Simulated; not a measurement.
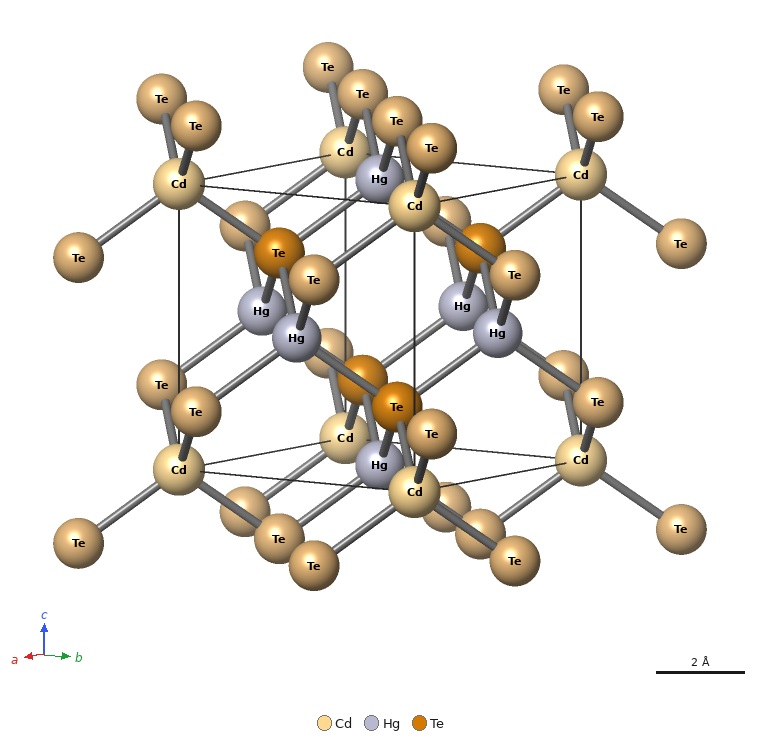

Fig. 1: The starting structure (ball-and-stick view of the cell of the calculation, seen at an oblique angle; neighbours outside the cell are drawn fainter). An atom can appear more than once, as a periodic image. Near neighbours in the periodic cell (some may lie outside the picture): Cd has 4 Te at 2.84 Å; Hg has 4 Te at 2.85 Å; Te has 1 Cd at 2.84 Å and 3 Hg at 2.85 Å.

# CdHg3Te4: geometry relaxation (part 1 of 2)

The run: geometry relaxation of CdHg3Te4 (8 atoms in the cell). Method and program: DFT, PBE, plane waves, PAW, no spin polarisation.

The structure derives from a Materials Project entry.

Input
```yaml
crystal:
  lattice:
    - [6.57103147, 0.0, 0.0]
    - [0.0, 6.57103147, 0.0]
    - [0.0, 0.0, 6.57103147]
  atoms:
    - { symbol: Cd, position: [0.0, 0.0, 0.0] }
    - { symbol: Hg, position: [0.0, 0.5, 0.5] }
    - { symbol: Hg, position: [0.5, 0.0, 0.5] }
    - { symbol: Hg, position: [0.5, 0.5, 0.0] }
    - { symbol: Te, position: [0.24983411, 0.24983411, 0.24983411] }
    - { symbol: Te, position: [0.75016589, 0.75016589, 0.24983411] }
    - { symbol: Te, position: [0.24983411, 0.75016589, 0.75016589] }
    - { symbol: Te, position: [0.75016589, 0.24983411, 0.75016589] }
kpoints:
  mp_grid: { grid: [4, 4, 4] }
hamiltonian:
  xc: pbe
scf:
  occupations: { method: fermi_dirac, width: 0.02 }
relax:
  f_tol: 0.005
  cell: {}
```

Machine: 4 threads of Arm Neoverse V1, 24 GiB of memory available, shared host.

Run as:
```bash
dft run input.yaml --threads 4 --pin off --max-ram 5529MiB --backend cpu --events-out ev --progress --plain --runs-dir out
```

What the program printed
```
Engine: dft, aarch64-unknown-linux-gnu
Pseudopotentials: kind: paw
Pseudopotential: Cd, paw, valence charge 20, recommended cutoff 420 eV (normal), Cd.paw
Pseudopotential: Hg, paw, valence charge 20, recommended cutoff 420 eV (normal), Hg.paw
Pseudopotential: Te, paw, valence charge 16, recommended cutoff 420 eV (normal), Te.paw
Functional definition: PBE
  parameter kappa = 0.804
  parameter beta = 0.06672455060314922
  exchange = pbe_x(kappa = kappa, mu = beta*pi^2/3)
  correlation = pbe_c(beta = beta)
Crystal: 8 atoms, lattice volume = 283.727 Å³
Basis set: ecut = 420 eV, 5497 PW (Γ), exchange–correlation on 90×90×90 points (8 copies of the dense FFT grid, shifted against one another)
Bands: 87, of which v1, the nominal top of the filled ones, is band 72 counted from 1 (71 counted from 0)
Symmetry: 24 space group operations
Space group: P-43m (ITA 215), of the structure as read, at distance tolerance 6.6e-5 Å
k-points: 10 of 64 (time reversal used)
Non-local potential: Cd, projectors of the file, l = 0: 3, l = 1: 2, l = 2: 2, l = 3: 1
Non-local potential: Hg, projectors of the file, l = 0: 3, l = 1: 2, l = 2: 2, l = 3: 1
Non-local potential: Te, projectors of the file, l = 0: 2, l = 1: 2, l = 2: 2, l = 3: 2
PAW form: soft (Blöchl's): semilocal exchange-correlation on the pseudo side does not see the compensation charge
PAW one-centre angular grid: Cd, 590 points (default); XC on 64 Gauss nodes
PAW one-centre angular grid: Hg, 590 points (default); XC on 64 Gauss nodes
PAW one-centre angular grid: Te, 590 points (default); XC on 64 Gauss nodes
Initial density: superposition of atomic densities (neutral atoms: chi_scale 0, normalization atom), corrected by the library's trained network
Initial wavefunctions: pseudopotential atomic-orbital guess
Functional: x = pbe(κ = 0.804, μ = 0.2195149727645171), c = pbe(β = 0.06672455060314922)
SCF iter   1: F=—  HF=-77616.520122 eV  |F-HF|=—  |Δ(HF+E_count)|=         —  Δρ=1.19e-3  dr2=8.80e-3  ethr=1.77e-3  ⟨swp⟩=6.6  Hψ=3279  notcnv=0  defer=12
preconditioner: auto → Resta (q_TF=auto, 2.437 Å⁻¹)  ε∞=4.2  [insulator: Δε(μ)=0.769 eV  Ē_g=10.442 eV  σ=0.020 eV  W_gap=0.67  n_scr=80 (ndim 8)  ℏωp=18.7 eV  f_vac=0.198  D(μ)=1.04/eV (n_scr^D=0)  ε∞_Penn≈4.2]
SCF iter   2: F=—  HF=-77616.520544 eV  |F-HF|=—  |Δ(HF+E_count)|=   4.21e-4  Δρ=7.01e-4  dr2=2.84e-3  ethr=6.11e-6  ⟨swp⟩=3.4  Hψ=1663  notcnv=0  defer=94
SCF iter   3: F=—  HF=-77616.520835 eV  |F-HF|=—  |Δ(HF+E_count)|=   2.91e-4  Δρ=3.00e-4  dr2=2.42e-4  ethr=1.97e-6  ⟨swp⟩=2.0  Hψ=1191  notcnv=0  defer=94
SCF iter   4: F=—  HF=-77616.520932 eV  |F-HF|=—  |Δ(HF+E_count)|=   9.64e-5  Δρ=1.15e-4  dr2=5.65e-5  ethr=1.68e-7  ⟨swp⟩=2.0  Hψ=1443  notcnv=0  defer=94
SCF iter   5: F=—  HF=-77616.520924 eV  |F-HF|=—  |Δ(HF+E_count)|=   7.15e-6  Δρ=4.26e-5  dr2=8.48e-6  ethr=3.93e-8  ⟨swp⟩=2.0  Hψ=1137  notcnv=0  defer=94
SCF iter   6: F=—  HF=-77616.520939 eV  |F-HF|=—  |Δ(HF+E_count)|=   1.43e-5  Δρ=2.03e-5  dr2=9.35e-7  ethr=5.89e-9  ⟨swp⟩=2.0  Hψ=1467  notcnv=0  defer=94
SCF iter   7: F=—  HF=-77616.520939 eV  |F-HF|=—  |Δ(HF+E_count)|=   5.62e-7  Δρ=7.69e-6  dr2=1.31e-7  ethr=6.49e-10  ⟨swp⟩=2.1  Hψ=1462  notcnv=0  defer=94
SCF iter   8: F=-77616.520939 eV  HF=-77616.520939 eV  |F-HF|=5.73e-9  |Δ(HF+E_count)|=   1.78e-7  Δρ=1.87e-6  dr2=9.31e-9  ethr=6.94e-11  ⟨swp⟩=4.0  Hψ=2703  notcnv=0
SCF 1 converged in 8 iterations: F = -77616.520939 eV  dr2 = 9.31e-9
  greatest PAW one-centre occupation: 1.000 electrons in one spin orbital (limit 2), on the Hg atom at site 3 (counted from 0), in its partial waves of l = 0
relax step   1: F+E_penalty+E_count = -77616.52093935 eV  Δ(F+E_penalty+E_count) = +0.000e0 eV  max|allowed force component| = 2.437e-2 eV/Å  Δτ_max = 0.0000 Å  P = +1.246 GPa  Ω = 283.727 Å³  (8 SCF iters, dr2 threshold 1.00e-7 eV, accepted)
Crystal: 8 atoms, lattice volume = 299.363 Å³
Basis set: ecut = 420 eV, 5743 PW (Γ), exchange–correlation on 90×90×90 points (8 copies of the dense FFT grid, shifted against one another)
Initial density: handed on by an earlier stage of this run
Initial wavefunctions: those handed on with the density
iter 1 solved again at ethr=1.32e-5 eV; its pass at ethr=3.10e-3 eV (dr2=1.89e-2 eV) is discarded
SCF iter   1: F=—  HF=-77616.546336 eV  |F-HF|=—  |Δ(HF+E_count)|=         —  Δρ=1.75e-3  dr2=2.10e-2  ethr=1.32e-5  ⟨swp⟩=3.4  Hψ=4176  notcnv=0
preconditioner: auto → Resta (q_TF=auto, 2.415 Å⁻¹)  ε∞=4.2  [insulator: Δε(μ)=0.749 eV  Ē_g=10.225 eV  σ=0.020 eV  W_gap=0.67  n_scr=80 (ndim 8)  ℏωp=18.2 eV  f_vac=0.215  D(μ)=1.04/eV (n_scr^D=0)  ε∞_Penn≈4.2]
SCF iter   2: F=—  HF=-77616.541377 eV  |F-HF|=—  |Δ(HF+E_count)|=   4.96e-3  Δρ=6.47e-4  dr2=2.41e-3  ethr=1.32e-5  ⟨swp⟩=2.7  Hψ=1296  notcnv=0
SCF iter   3: F=—  HF=-77616.541026 eV  |F-HF|=—  |Δ(HF+E_count)|=   3.51e-4  Δρ=2.55e-4  dr2=2.43e-4  ethr=1.67e-6  ⟨swp⟩=2.0  Hψ=1009  notcnv=0
SCF iter   4: F=—  HF=-77616.540927 eV  |F-HF|=—  |Δ(HF+E_count)|=   9.86e-5  Δρ=6.13e-5  dr2=2.34e-5  ethr=1.69e-7  ⟨swp⟩=2.0  Hψ=1231  notcnv=0
SCF iter   5: F=—  HF=-77616.540949 eV  |F-HF|=—  |Δ(HF+E_count)|=   2.23e-5  Δρ=2.68e-5  dr2=2.75e-6  ethr=1.63e-8  ⟨swp⟩=2.0  Hψ=1231  notcnv=0
SCF iter   6: F=-77616.540954 eV  HF=-77616.540953 eV  |F-HF|=3.28e-7  |Δ(HF+E_count)|=   3.90e-6  Δρ=8.92e-6  dr2=2.74e-7  ethr=5.56e-10  ⟨swp⟩=5.0  Hψ=2818  notcnv=0
SCF 2 converged in 6 iterations: F = -77616.540954 eV  dr2 = 2.74e-7
relax step   2: F+E_penalty+E_count = -77616.54095355 eV  Δ(F+E_penalty+E_count) = -2.001e-2 eV  max|allowed force component| = 3.150e-2 eV/Å  Δτ_max = 0.0140 Å  P = -0.656 GPa  Ω = 299.363 Å³  energy of the carried Pulay correction = -3.144e-3 eV  (6 SCF iters, dr2 threshold 8.00e-7 eV, accepted)
Crystal: 8 atoms, lattice volume = 293.837 Å³
iter 1 solved again at ethr=1.60e-6 eV; its pass at ethr=3.10e-3 eV (dr2=2.31e-3 eV) is discarded
SCF iter   1: F=—  HF=-77616.556193 eV  |F-HF|=—  |Δ(HF+E_count)|=         —  Δρ=6.45e-4  dr2=2.52e-3  ethr=1.60e-6  ⟨swp⟩=3.1  Hψ=3932  notcnv=0
preconditioner: auto → Resta (q_TF=auto, 2.423 Å⁻¹)  ε∞=4.2  [insulator: Δε(μ)=0.779 eV  Ē_g=10.274 eV  σ=0.020 eV  W_gap=0.67  n_scr=80 (ndim 8)  ℏωp=18.4 eV  f_vac=0.208  D(μ)=1.04/eV (n_scr^D=0)  ε∞_Penn≈4.2]
SCF iter   2: F=—  HF=-77616.555585 eV  |F-HF|=—  |Δ(HF+E_count)|=   6.08e-4  Δρ=2.48e-4  dr2=2.80e-4  ethr=1.60e-6  ⟨swp⟩=2.0  Hψ=1141  notcnv=0
SCF iter   3: F=—  HF=-77616.555446 eV  |F-HF|=—  |Δ(HF+E_count)|=   1.40e-4  Δρ=9.60e-5  dr2=2.99e-5  ethr=1.94e-7  ⟨swp⟩=2.0  Hψ=988  notcnv=0
SCF iter   4: F=—  HF=-77616.555452 eV  |F-HF|=—  |Δ(HF+E_count)|=   6.02e-6  Δρ=2.32e-5  dr2=2.64e-6  ethr=2.07e-8  ⟨swp⟩=2.0  Hψ=1229  notcnv=0
SCF iter   5: F=-77616.555454 eV  HF=-77616.555454 eV  |F-HF|=2.61e-7  |Δ(HF+E_count)|=   1.87e-6  Δρ=1.16e-5  dr2=4.43e-7  ethr=5.56e-10  ⟨swp⟩=4.9  Hψ=2776  notcnv=0
SCF 3 converged in 5 iterations: F = -77616.555454 eV  dr2 = 4.43e-7
  greatest PAW one-centre occupation: 1.000 electrons in one spin orbital (limit 2), on the Hg atom at site 1 (counted from 0), in its partial waves of l = 0
relax step   3: F+E_penalty+E_count = -77616.55545392 eV  Δ(F+E_penalty+E_count) = -1.450e-2 eV  max|allowed force component| = 4.035e-3 eV/Å  Δτ_max = 0.0096 Å  P = -0.054 GPa  Ω = 293.837 Å³  energy of the carried Pulay correction = -2.052e-3 eV  (5 SCF iters, dr2 threshold 8.00e-7 eV, accepted)
Crystal: 8 atoms, lattice volume = 293.279 Å³
iter 1 solved again at ethr=2.09e-8 eV; its pass at ethr=3.10e-3 eV (dr2=3.02e-5 eV) is discarded
SCF iter   1: F=—  HF=-77616.555725 eV  |F-HF|=—  |Δ(HF+E_count)|=         —  Δρ=7.24e-5  dr2=2.46e-5  ethr=2.09e-8  ⟨swp⟩=3.0  Hψ=3726  notcnv=0
preconditioner: auto → Resta (q_TF=auto, 2.423 Å⁻¹)  ε∞=4.2  [insulator: Δε(μ)=0.773 eV  Ē_g=10.288 eV  σ=0.020 eV  W_gap=0.67  n_scr=80 (ndim 8)  ℏωp=18.4 eV  f_vac=0.208  D(μ)=1.04/eV (n_scr^D=0)  ε∞_Penn≈4.2]
SCF iter   2: F=—  HF=-77616.555719 eV  |F-HF|=—  |Δ(HF+E_count)|=   6.73e-6  Δρ=3.64e-5  dr2=5.62e-6  ethr=1.71e-8  ⟨swp⟩=2.1  Hψ=1005  notcnv=0
SCF iter   3: F=—  HF=-77616.555643 eV  |F-HF|=—  |Δ(HF+E_count)|=   7.57e-5  Δρ=9.63e-6  dr2=4.07e-7  ethr=3.91e-9  ⟨swp⟩=2.0  Hψ=1043  notcnv=0
SCF iter   4: F=—  HF=-77616.555643 eV  |F-HF|=—  |Δ(HF+E_count)|=   2.38e-7  Δρ=2.99e-6  dr2=6.24e-8  ethr=2.82e-10  ⟨swp⟩=2.0  Hψ=1231  notcnv=0
SCF iter   5: F=-77616.555643 eV  HF=-77616.555643 eV  |F-HF|=5.84e-9  |Δ(HF+E_count)|=   9.40e-8  Δρ=1.04e-6  dr2=3.82e-9  ethr=5.11e-12  ⟨swp⟩=3.0  Hψ=3223  notcnv=0
SCF 4 converged in 5 iterations: F = -77616.555643 eV  dr2 = 3.82e-9
relax step   4: F+E_penalty+E_count = -77616.55564310 eV  Δ(F+E_penalty+E_count) = -1.892e-4 eV  max|allowed force component| = 4.060e-3 eV/Å  Δτ_max = 0.0021 Å  P = +0.010 GPa  Ω = 293.279 Å³  energy of the carried Pulay correction = -1.941e-3 eV  (5 SCF iters, dr2 threshold 7.36e-9 eV, accepted)
Initial wavefunctions: pseudopotential atomic-orbital guess (no wavefunctions were taken with the density)
iter 1 solved again at ethr=2.35e-7 eV; its pass at ethr=3.10e-3 eV (dr2=3.38e-4 eV) is discarded
SCF iter   1: F=—  HF=-77616.542887 eV  |F-HF|=—  |Δ(HF+E_count)|=         —  Δρ=3.19e-4  dr2=1.00e-5  ethr=2.35e-7  ⟨swp⟩=4.2  Hψ=5790  notcnv=0
preconditioner: auto → Resta (q_TF=auto, 2.423 Å⁻¹)  ε∞=4.2  [insulator: Δε(μ)=0.774 eV  Ē_g=10.290 eV  σ=0.020 eV  W_gap=0.67  n_scr=80 (ndim 8)  ℏωp=18.4 eV  f_vac=0.208  D(μ)=1.04/eV (n_scr^D=0)  ε∞_Penn≈4.2]
SCF iter   2: F=—  HF=-77616.553638 eV  |F-HF|=—  |Δ(HF+E_count)|=   1.08e-2  Δρ=1.61e-4  dr2=1.95e-6  ethr=6.94e-9  ⟨swp⟩=2.9  Hψ=1396  notcnv=0
SCF iter   3: F=—  HF=-77616.557437 eV  |F-HF|=—  |Δ(HF+E_count)|=   3.80e-3  Δρ=2.07e-5  dr2=9.79e-8  ethr=1.35e-9  ⟨swp⟩=3.9  Hψ=1955  notcnv=0
SCF iter   4: F=—  HF=-77616.557496 eV  |F-HF|=—  |Δ(HF+E_count)|=   5.99e-5  Δρ=3.23e-6  dr2=2.45e-8  ethr=6.80e-11  ⟨swp⟩=2.0  Hψ=1431  notcnv=0
SCF iter   5: F=—  HF=-77616.557498 eV  |F-HF|=—  |Δ(HF+E_count)|=   1.09e-6  Δρ=8.13e-7  dr2=5.78e-9  ethr=1.70e-11  ⟨swp⟩=2.0  Hψ=1231  notcnv=0
SCF iter   6: F=—  HF=-77616.557498 eV  |F-HF|=—  |Δ(HF+E_count)|=   1.01e-8  Δρ=2.43e-7  dr2=2.60e-10  ethr=4.01e-12  ⟨swp⟩=2.0  Hψ=1231  notcnv=0
SCF iter   7: F=-77616.557498 eV  HF=-77616.557498 eV  |F-HF|=4.37e-11  |Δ(HF+E_count)|=  6.40e-10  Δρ=1.05e-7  dr2=2.67e-11  ethr=1.00e-12  ⟨swp⟩=5.0  Hψ=2819  notcnv=0
SCF 5 converged in 7 iterations: F = -77616.557498 eV  dr2 = 2.67e-11
relax step   5: F+E_penalty+E_count = -77616.55749754 eV  Δ(F+E_penalty+E_count) = -1.854e-3 eV  max|allowed force component| = 4.063e-3 eV/Å  Δτ_max = 0.0000 Å  P = +0.006 GPa  Ω = 293.279 Å³  stress off target by 5.85e-3 GPa  SCF on the basis re-selected at this cell (its energy is not comparable with the rows above)  (7 SCF iters)
```

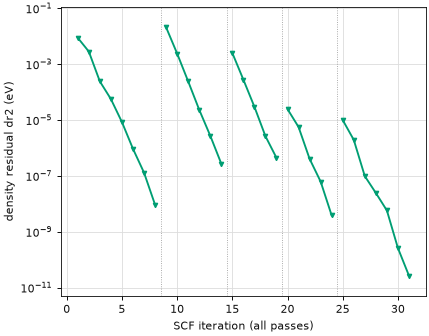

Fig. 2: Convergence of the self-consistent field: density residual dr2 against the SCF iteration. The dotted lines part the SCF passes of the relaxation: geometry steps, rejected trials and re-solves on a re-selected basis. The 5 passes take 5 to 8 iterations each, 31 in all.

The PBE relaxation behind this (8 atoms in its input) took 22 s of wall time on 4 threads of Arm Neoverse V1. The machine was shared, and the program was a development build.
